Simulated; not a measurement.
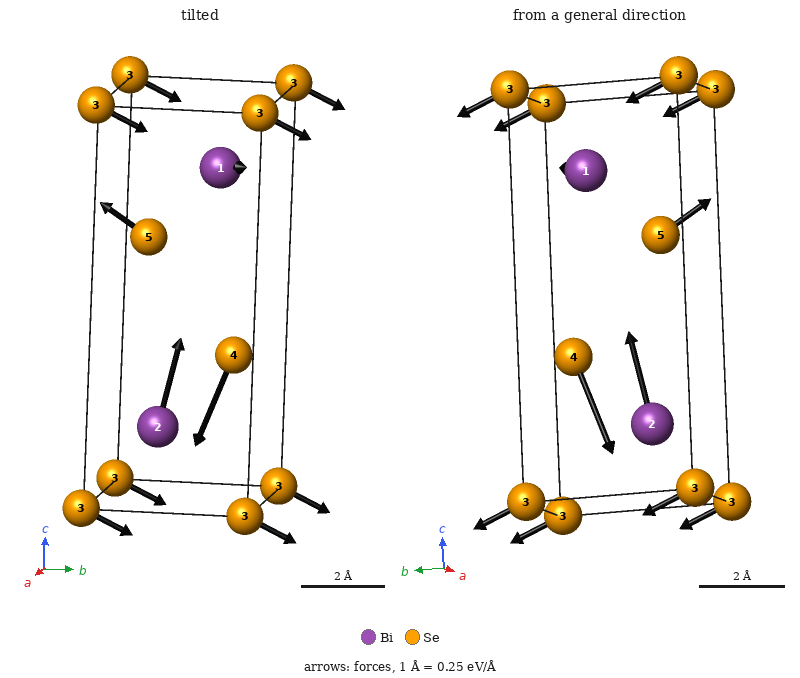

The crystal in a spheres-only representation, seen slightly off an axis and from a general direction. Thin lines show the cell (the run's own, in a reduced setting), with boundary atoms drawn in all their periodic places. The arrows are the computed forces on the atoms.

System: Bi2Se3. Electronic-structure method: DFT LDA, scalar-relativistic, plane waves, PAW. Parameters: a cutoff energy of 420 eV, k-points about 0.15 Å⁻¹ apart, Gaussian smearing of 0.03 eV, no spin polarisation.

Question: Are the atoms in equilibrium?

Answer: No. The atoms still feel forces of up to about 0.54 eV/Å, far above a usual threshold of 0.01 to 0.03 eV/Å.

Question: Which atom has the biggest force on it?

Answer: Se4, about 0.54 eV/Å.

The initial geometry was a structure as deposited in the Crystallography Open Database. The cell was then strained or its atoms displaced on purpose. It went into a calculation with the program.

The LDA single point behind this (5 atoms in its input) took 3.3 min of wall time on 2 threads of Intel Xeon 6975P-C (Granite Rapids), with a peak memory of 3.5 GiB. The host was shared with other jobs. The program was a development build.
